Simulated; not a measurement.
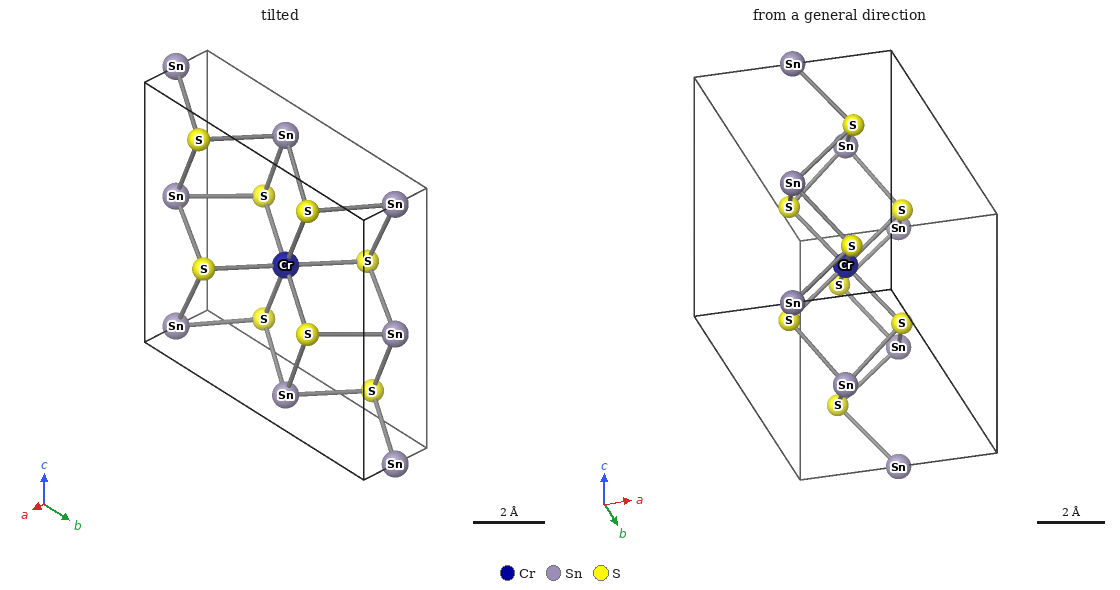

An orthographic ball-and-stick view of the structure, slightly off an axis and from a general direction. Atoms at the boundary of the supercell (the box) are drawn once for each face, edge or corner they touch. The host is SnS2, in a cell of 12 sites, and the cell carries a charge of -1.

### Which defect is modelled here, and what are its neighbours?

Chromium on a tin site (a substitutional impurity). It is bonded to six S in an octahedral arrangement at about 2.4 Å.

Electronic-structure method: unnamed code, DFT PBE, scalar-relativistic, plane waves, PAW. Parameters: wavefunction cutoff 420 eV, k-grid 2×2×2, Gaussian smearing of 0.01 eV, collinear spins.

### Does a spin moment come with the defect?

Yes, 3.0 μB in the cell.

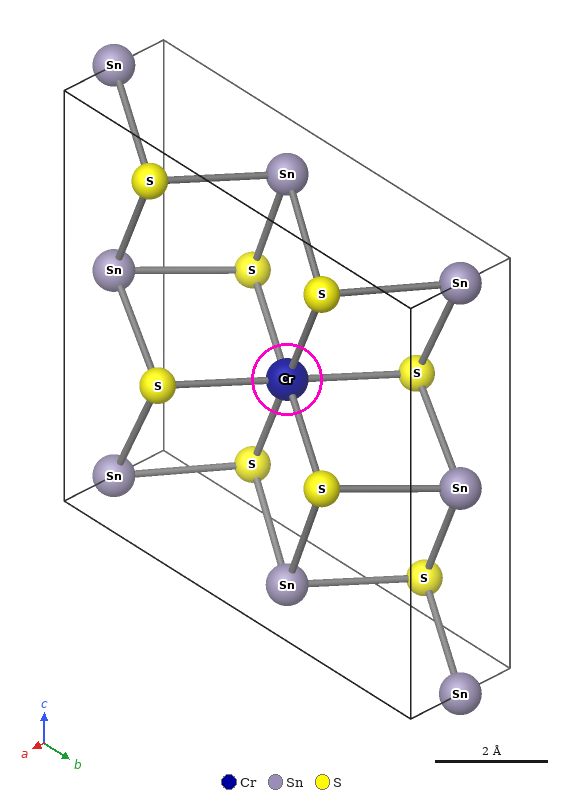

The same cell with a ring at the defect's site.

The atoms were relaxed in the host's cell with DFT PBE, scalar-relativistic, plane waves, PAW.

Cost: the PBE relaxation behind this (12 atoms in its input) took 17 s (wall time) on 4 threads of Intel Xeon at 2.5 GHz (Skylake/Cascade Lake), with a peak memory of 0.86 GiB. The machine was shared, so the time is rough. The program was a development build.
